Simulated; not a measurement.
**Geometry relaxation of TiSi2 (part 2 of 2)**

TiSi2 (slab, 9 atoms in the cell); DFT PBE+D3(BJ), scalar-relativistic, plane waves, PAW, no spin polarisation; cutoff 420 eV, 7×7×1 k-mesh, Gaussian smearing of 0.1 eV. The structure derives from an entry of the Crystallography Open Database. The input holds or restrains some coordinates. It belongs to a series of runs on one base structure; here: clean slab, lower half held.

Geometry of the input (Å; fractional positions):
```
4.7036  0.0000  0.0000
-2.3207  4.0912  0.0000
0.0000  0.0000  21.2307
Ti 0.0000  0.0000  0.4004
Si 0.3365  0.6635  0.4004
Si 0.6635  0.3365  0.4004
Ti 0.0000  0.5000  0.5000
Si 0.6635  0.8365  0.5000
Si 0.3365  0.1635  0.5000
Ti 0.5000  0.5000  0.5996
Si 0.8365  0.1635  0.5996
Si 0.1635  0.8365  0.5996
```

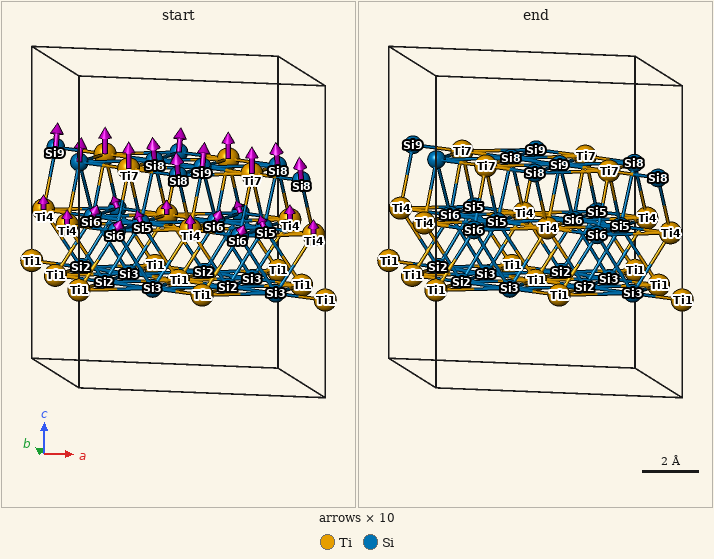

Fig. 1: Before (left) and after (right) the restrained relaxation, at one scale (ball-and-stick view of the 2 × 2 repeat of the cell, with the vacuum cut short, seen slightly off an axis). The pink arrows give the displacements, magnified 10 times. After 3 geometry steps the energy has fallen by 6.1 meV per atom. Largest force component left free by the constraints: 0.48 eV/Å at the start, 0.014 eV/Å at the end. Ti7 moves most: 0.10 Å. By element the largest moves are Ti 0.10 Å, Si 0.09 Å. The cell doesn't change. Among the contacts that change: Si5–Ti7 2.524 → 2.576 Å, Si8–Si9 2.754 → 2.803 Å, Si2–Ti4 2.524 → 2.571 Å, Si5–Si6 2.657 → 2.612 Å. (Atoms are counted from 1 in the order of the input.)

```
WARN: The output density's exchange-correlation potential varies sharply where the density is thin. Do not read a vacuum level from v_tot or v_xc, or from such a field of the output density. On a cell that repeats whose density bears no net charge and no dipole along the vacuum's axis use v_es (v_loc + v_h of the components); under efield.dipole_correction with no amplitude use v_es + v_field, which holds any external_charges[].barrier, or the levels of the report's work_function block, which leave it out; under a non-zero efield.amplitude the vacuum is tilted and has no level; on a cell that repeats and bears such a dipole with no correction it is tilted too, and efield.dipole_correction with no amplitude gives each side of its ramp a level where efield: is served; in a cell that repeats whose density bears a net charge (total_charge, or a fill off its count) it is curved and has none; of a slab under crystal.periodic whose density bears no net charge use v_es, which has a level on each side, short of where the two are joined; of another it falls or rises all the way out and has none; of a slab beside external_charges read slab_vacuum_level instead, which it has where they leave it neutral. The grid or the basis barely resolves most such structure, and the values can differ between equally converged runs; as a rule a tighter scf.convergence.dr2_threshold does not remove it. Where the density itself ripples (under the LDA too) a higher basis.ecutwfc lessens it. The files hold the spikes' plane waves up to the density's cutoff. Files: v_tot_of_output_density and the like, and their columns of v_z.tsv (output.write_potential); v_xc_of_output_density and the like, and their columns of v_comp_z.tsv (output.write_potential_components). Measured: with its Gaussian average of σ = 0.25 Å subtracted twice, the exchange-correlation potential is over 0.1 eV at 2 of the grid points where the equally averaged density (valence and model cores) is under 1e-3 e/Å³, and 0.192 eV at the most among them, at an averaged density of 8.1e-9 e/Å³. The input density's (outcome.potential() and, of a run that writes arrays, v_tot and v_xc) is over 0.1 eV, so measured, at 200 points of its own thin density, 0.168 eV at the most. See output.write_potential in the manual, Limitations
SCF converged after 5 iterations
Free energy (F): -11317.589188 eV
Harris-Foulkes:  -11317.589188 eV  (|F-HF|=6.40e-8)
Internal energy: -11317.556885 eV  (E = F + TS)
E sigma→0 (E₀):  -11317.573037 eV
Entropy (-TS):   -0.032303 eV (-3.589 meV/atom)
Fermi energy:    1.477449 eV
Dipole field:    D = 0.002241 V/Å  (p = 0.005060 e·Å, saw-weighted, corrected)
Work function:   Φ+ = 3.7390 eV   Φ− = 3.7865 eV
Levels:          The Fermi level and band energies are counted from a zero that moves with the ramp; work functions are not
--- Per-component energies (eV) ---
  E_band       = -1001.508322
  E_kinetic    = 1065.823691
  E_local      = -32637.068275  (includes V_loc(G=0)·N_el)
  E_nonlocal   = 177.506906
  E_hartree    = 15785.727339
  E_xc         = -627.062797
  E_vxc        = -651.115994  (∫ρ·V_xc dr)
  E_paw        = -6219.080368  (= ΣΔE_a)
  E_vpaw       = -528.077963  (= ΣTr[D̂ρ^β])
  E_aug_tail   = 0.000376  (compensation charges beyond the density's cutoff)
  E_efield     = 0.000006  (sawtooth field / dipole correction)
  E_vefield    = -0.006601  (∫n·V_field dr)
  E_ewald      = 11139.821133
  E_disp       = -3.224896  (pairwise vdW)
  E_smearing   = -0.032303  (= −TS)
  E_closure    = 0.000000  (closes the sum)
  Σ components = -11317.589188   (vs F -11317.589188, Δ=0.00e0)
--- Forces (eV/Å), atoms counted from 1 ---
  atom   1  Ti    -0.00000000     0.00000000    -0.06417831
  atom   2  Si     0.05050587     0.00128978     0.03996407
  atom   3  Si    -0.05050587    -0.00128978     0.03996407
  atom   4  Ti     0.00000000     0.00000000     0.00855057
  atom   5  Si    -0.00066187     0.00094370    -0.00356725
  atom   6  Si     0.00066187    -0.00094370    -0.00356725
  atom   7  Ti    -0.00000000     0.00000000    -0.00259541
  atom   8  Si     0.00686687    -0.01416847    -0.00731452
  atom   9  Si    -0.00686687     0.01416847    -0.00731452
  max |Σ_I F_I| component: 5.85e-5 eV/Å
--- Band table (eV; the first three rows and the last of 25) ---
  k-point 0: bands = ["-55.4421", "-55.4354", "-54.9688", "-31.8985", "-31.8927", "-31.6984", "-31.6905", "-31.6505", "-31.6415", "-31.3170", "-31.2980", "-31.2663", "-10.7754", "-9.0534", "-6.7333", "-3.9151", "-3.7217", "-3.3824", "-2.9086", "-2.7125", "-2.5058", "-2.1911", "-1.7112", "-1.5129", "-0.9598", "-0.3860", "0.0994", "0.1358", "0.2475", "1.6854", "1.7270", "1.8591", "2.0255", "2.0713", "2.2955", "2.3481", "2.6554", "4.4773", "4.5432"]
  k-point 1: bands = ["-55.4421", "-55.4354", "-54.9688", "-31.8984", "-31.8930", "-31.6993", "-31.6909", "-31.6507", "-31.6426", "-31.3176", "-31.2970", "-31.2671", "-10.6056", "-8.9037", "-6.6042", "-5.0901", "-4.0561", "-3.7991", "-3.2736", "-2.4624", "-2.0269", "-1.6903", "-1.3352", "-1.1052", "-0.8725", "-0.2821", "-0.0770", "0.1859", "0.3704", "1.4839", "1.6272", "1.8220", "1.9284", "1.9307", "2.1545", "2.2491", "2.6438", "4.1496", "4.1795"]
  k-point 2: bands = ["-55.4420", "-55.4353", "-54.9688", "-31.8982", "-31.8937", "-31.7015", "-31.6919", "-31.6510", "-31.6449", "-31.3188", "-31.2950", "-31.2690", "-10.1220", "-8.5062", "-6.5656", "-6.0712", "-5.1334", "-4.4367", "-3.4046", "-2.4202", "-1.9140", "-1.7912", "-1.1829", "-0.6529", "-0.3350", "-0.0853", "0.1656", "0.2743", "0.6903", "1.3467", "1.5964", "1.6388", "1.7783", "2.1766", "2.3117", "2.5110", "2.6534", "3.7238", "3.8446"]
  k-point 24: bands = ["-55.4419", "-55.4353", "-54.9688", "-31.9000", "-31.8927", "-31.7000", "-31.6943", "-31.6549", "-31.6436", "-31.3204", "-31.2926", "-31.2696", "-9.6482", "-8.1408", "-7.2249", "-6.2906", "-5.5459", "-4.7578", "-3.3702", "-2.9713", "-1.8676", "-1.4866", "-1.1958", "-0.8101", "-0.2937", "-0.0278", "0.4345", "0.7140", "0.7931", "1.2784", "1.6106", "1.6797", "1.8793", "2.4524", "2.4964", "2.9672", "3.0659", "3.6554", "3.7109"]
--- Relaxed structure (4 steps of the walk, 4 accepted, 0 SCFs on fresh bases) ---
  F+E_penalty+E_count = -11317.58918827 eV   max|allowed force component| = 1.417e-2 eV/Å
  atoms:
    - { symbol: Ti, position: [0.0, 0.0, 0.4003630482000001] }
    - { symbol: Si, position: [0.3365450033, 0.6634549967, 0.4003630482000001] }
    - { symbol: Si, position: [0.6634549967, 0.3365450033, 0.4003630482000001] }
    - { symbol: Ti, position: [-2.7755575615628914e-17, 0.5, 0.5026441461286885] }
    - { symbol: Si, position: [0.6601471682101586, 0.8387746227311641, 0.5021185301998614] }
    - { symbol: Si, position: [0.3398528317898414, 0.16122537726883598, 0.5021185301998614] }
    - { symbol: Ti, position: [0.5, 0.5, 0.6043620121395552] }
    - { symbol: Si, position: [0.8337166556237746, 0.1574881909827415, 0.6038355711275578] }
    - { symbol: Si, position: [0.16628334437622547, 0.8425118090172585, 0.6038355711275578] }
```

Trajectory as extended XYZ (Å, eV, eV/Å), 4 frames, from step=1 to step=4
```
9
Lattice="4.7036 0.0000 0.0000 -2.3207 4.0912 0.0000 0.0000 0.0000 21.2307" Properties=species:S:1:pos:R:3:forces:R:3 step=1 energy=-11317.53456
Ti    0.0000    0.0000    8.5000    0.0000   0.0000  -0.4785
Si    0.0433    2.7143    8.5000    0.1690   0.1036  -0.2703
Si    2.3396    1.3769    8.5000   -0.1690  -0.1036  -0.2703
Ti   -1.1603    2.0456   10.6154    0.0000   0.0000   0.0000
Si    1.1793    3.4225   10.6154   -0.1268   0.0739   0.0000
Si    1.2036    0.6687   10.6154    0.1268  -0.0739   0.0000
Ti    1.1914    2.0456   12.7307    0.0000   0.0000   0.4785
Si    3.5554    0.6687   12.7307   -0.0067  -0.1982   0.2703
Si   -1.1725    3.4225   12.7307    0.0067   0.1982   0.2703
9
Lattice="4.7036 0.0000 0.0000 -2.3207 4.0912 0.0000 0.0000 0.0000 21.2307" Properties=species:S:1:pos:R:3:forces:R:3 step=2 energy=-11317.58585
Ti    0.0000    0.0000    8.5000    0.0000   0.0000  -0.1079
Si    0.0433    2.7143    8.5000    0.0809   0.0387  -0.0158
Si    2.3396    1.3769    8.5000   -0.0809  -0.0387  -0.0158
Ti   -1.1603    2.0456   10.6565    0.0000   0.0000   0.0632
Si    1.1706    3.4222   10.6553   -0.0962   0.0682   0.0086
Si    1.2123    0.6690   10.6553    0.0962  -0.0682   0.0086
Ti    1.1914    2.0456   12.8272    0.0000   0.0000  -0.0133
Si    3.5532    0.6531   12.8047    0.0134  -0.0424   0.0361
Si   -1.1703    3.4381   12.8047   -0.0134   0.0424   0.0361
9
Lattice="4.7036 0.0000 0.0000 -2.3207 4.0912 0.0000 0.0000 0.0000 21.2307" Properties=species:S:1:pos:R:3:forces:R:3 step=3 energy=-11317.58874
Ti    0.0000    0.0000    8.5000    0.0000   0.0000  -0.0606
Si    0.0433    2.7143    8.5000    0.0527   0.0082   0.0414
Si    2.3396    1.3769    8.5000   -0.0527  -0.0082   0.0414
Ti   -1.1603    2.0456   10.6705    0.0000   0.0000   0.0063
Si    1.1624    3.4290   10.6611   -0.0302   0.0266  -0.0008
Si    1.2205    0.6623   10.6611    0.0302  -0.0266  -0.0008
Ti    1.1914    2.0456   12.8317    0.0000   0.0000   0.0032
Si    3.5539    0.6482   12.8215    0.0172  -0.0267  -0.0150
Si   -1.1710    3.4430   12.8215   -0.0172   0.0267  -0.0150
9
Lattice="4.7036 0.0000 0.0000 -2.3207 4.0912 0.0000 0.0000 0.0000 21.2307" Properties=species:S:1:pos:R:3:forces:R:3 step=4 energy=-11317.58919
Ti    0.0000    0.0000    8.5000    0.0000   0.0000  -0.0642
Si    0.0433    2.7143    8.5000    0.0505   0.0013   0.0400
Si    2.3396    1.3769    8.5000   -0.0505  -0.0013   0.0400
Ti   -1.1603    2.0456   10.6715    0.0000   0.0000   0.0086
Si    1.1585    3.4316   10.6603   -0.0007   0.0009  -0.0036
Si    1.2244    0.6596   10.6603    0.0007  -0.0009  -0.0036
Ti    1.1914    2.0456   12.8310    0.0000   0.0000  -0.0026
Si    3.5560    0.6443   12.8199    0.0069  -0.0142  -0.0073
Si   -1.1731    3.4469   12.8199   -0.0069   0.0142  -0.0073
```

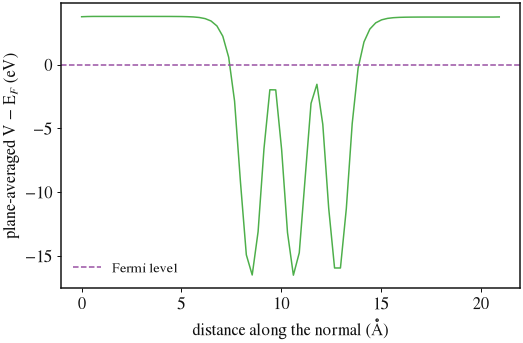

Fig. 2: Plane average of the electrostatic potential energy of an electron across the cell, from the Fermi level. The vacuum level lies 3.74 eV above the Fermi level on the upper side and 3.79 eV on the lower.

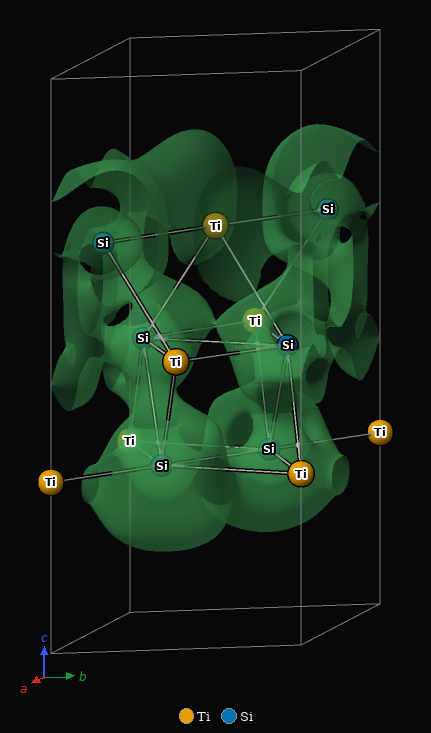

Fig. 3: Isosurface of the electron localisation function at 0.6 (green), seen slightly off an axis. Core shells and regions of very low density are left out. Sticks mark near contacts. The ELF exceeds this value in sheets that run through the cell in two directions, counted in one cell of 9 atoms. Along the contacts the grid gives the following. Ti–Si (2.57 Å): the ELF is about 0.40 at the midpoint. The fields are those of the smooth PAW valence density.

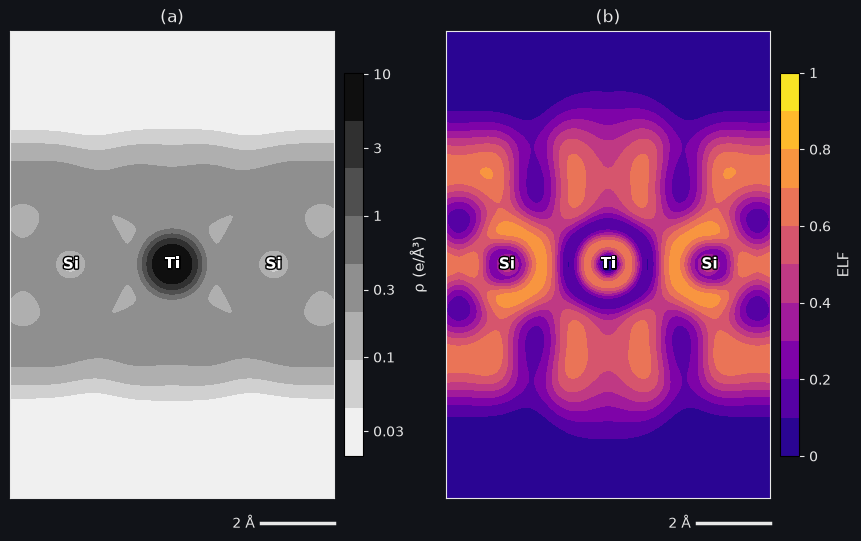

Fig. 4: (a) valence charge density (pseudo); (b) electron localisation function on the (110) plane of the calculation cell, a cut from vacuum to vacuum. Atoms in the plane: Ti and Si. Ti–Si (2.76 Å): ρ at the midpoint is about 0.24 e/Å³; the ELF is about 0.35 at the midpoint. The density dies away to nearly zero in the vacuum. The strong features right at Ti lie inside the PAW spheres (semicore, d or f shells) and say nothing about bonding.

Summary

```json
{"quantity": "outcome", "value": "converged under the restraints of the input"}
{"quantity": "electrons treated", "value": "60"}
{"quantity": "free energy", "value": "−11317.5892 eV"}
{"quantity": "work function, top face", "value": "3.74 eV"}
{"quantity": "work function, bottom face", "value": "3.79 eV"}
{"quantity": "Fermi energy", "value": "1.477 eV"}
{"quantity": "gap on the k-point mesh", "value": "none (metallic)"}
{"quantity": "final volume", "value": "408.55 Å³"}
{"quantity": "work function (upper face)", "value": "3.74 eV"}
{"quantity": "largest force (length of the vector) at the end, held atoms and coordinates included", "value": "0.064 eV/Å"}
{"quantity": "wall time", "value": "7 min"}
{"quantity": "peak memory", "value": "0.7 GiB"}
```

Remarks

Warnings of the run: the exchange-correlation potential is rough where the density is thin.

Hardware used: one thread of Intel Xeon at 2.5 GHz (Skylake/Cascade Lake). The host was shared with other jobs. The program was a development build.
